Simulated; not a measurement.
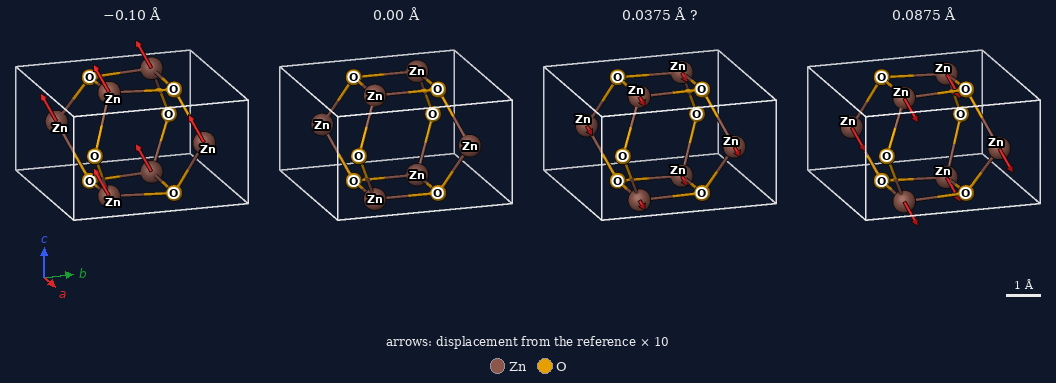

A scan of solid ZnO (P4_2/mnm): the whole Zn sublattice is shifted rigidly, towards the nearest copy of atom 8 (O) at 1.937 Å, all else fixed. Style: ball-and-stick. Shown: the cell of the calculation, from a free direction. Red arrows: displacements from the reference.

Method: DFT PBEsol, scalar-relativistic, plane waves, PAW. Set-up: plane-wave cutoff 420 eV; k-point mesh 6 × 6 × 8; occupations gaussian; smearing width 0.05 eV; no spin polarisation. Energies (free energies at the smearing named) are counted from the relaxed crystal.

| displacement (Å) | energy change (meV/cell) |
| --- | --- |
| −0.1000 | 165.9 |
| −0.0500 | 41.1 |
| 0.0000 | 0.0 |
| 0.0125 | 2.6 |
| 0.0250 | 10.3 |
| 0.0375 | ? |
| 0.0625 | 64.3 |
| 0.0750 | 92.8 |
| 0.0875 | 126.7 |

Estimate the missing energy from the other rows, and compare with the calculation.

Answer. A straight line between the two neighbours gives 28.3 meV/cell. A cubic through the four nearest rows (0.0125, 0.0250, 0.0625, 0.0750) gives, with Lagrange weights, (−0.3000)(2.6) + (1.0000)(10.3) + (0.5000)(64.3) + (−0.2000)(92.8) = 23.1 meV/cell. The calculation gives 23.1 meV/cell, so the cubic is right to the digits shown and the straight line 5.2 meV/cell too high, as the curve bends upwards here.

The whole profile:

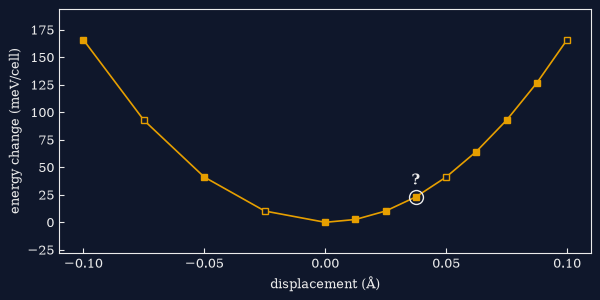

Run times: 9 of the runs behind this (PBEsol single point; inputs of 8 atoms) took 9.8 to 28 s of wall time each (median 22 s), on 2 threads of Intel Xeon at 2.7 GHz. Launch command: `dft run input.yaml --threads 2 --pin off --max-ram 5120MiB --backend cpu --events-out ev --progress --plain --runs-dir out`. The hosts were shared, and the program was a development build.
